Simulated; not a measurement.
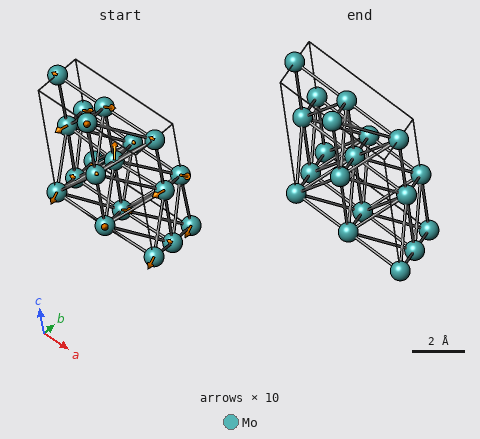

The structure of solid Mo (set up in P1) before (left) and after (right) a relaxation, at one scale. The orange arrows give the displacements (the part carried along by the change of the cell is left out), magnified 10 times.

Style: ball-and-stick. Shown: the cell of the calculation, slightly off an axis.

Case: all atoms moved at random, sigma 0.05 Å for each component, cell strained at random, sigma 0.06; relaxed back.

All numbers below come from DFT LDA, scalar-relativistic, plane waves, PAW. Set-up: plane-wave cutoff 420 eV; k-point mesh 8 × 8 × 8; occupations gaussian; smearing width 0.15 eV; no spin polarisation; cell and atoms relaxed; force threshold 0.01 eV/Å; at most 80 steps.

Summarise the run.

Answer. Over 6 accepted moves (8 points after the start) the energy falls by 3.857 eV per cell of the calculation. The largest force component goes from 2.1 to 0.0014 eV/Å. The pressure goes from 29.64 to 0.01 GPa. The SCF was repeated twice at an unchanged geometry on a basis and grid sized afresh for the cell, which shifted the energy by 20.5 meV per cell of the calculation at most. A Mo atom moves most relative to the cell: 0.081 Å roughly along [0 1 1]. The volume changes by +6.2 %, with a 4.829 → 5.388 Å (+11.6 %), b 5.727 → 5.388 Å (−5.9 %), c 5.461 → 5.388 Å (−1.3 %), α 120.4° → 109.5°, β 105.0° → 109.5°, γ 103.3° → 109.5°. Among the contacts that change: Mo–Mo 2.683 → 3.111 Å, Mo–Mo 2.769 → 3.111 Å, Mo–Mo 2.368 → 2.694 Å, Mo–Mo 2.791 → 3.111 Å. The space group (tolerance 0.01 Å) goes from P1 (No. 1) to Im-3m (No. 229). The run took 7.4 min on 2 threads of Intel(R) Xeon(R) 6975P-C (Granite Rapids) (shared host), peak memory 1.6 GiB.
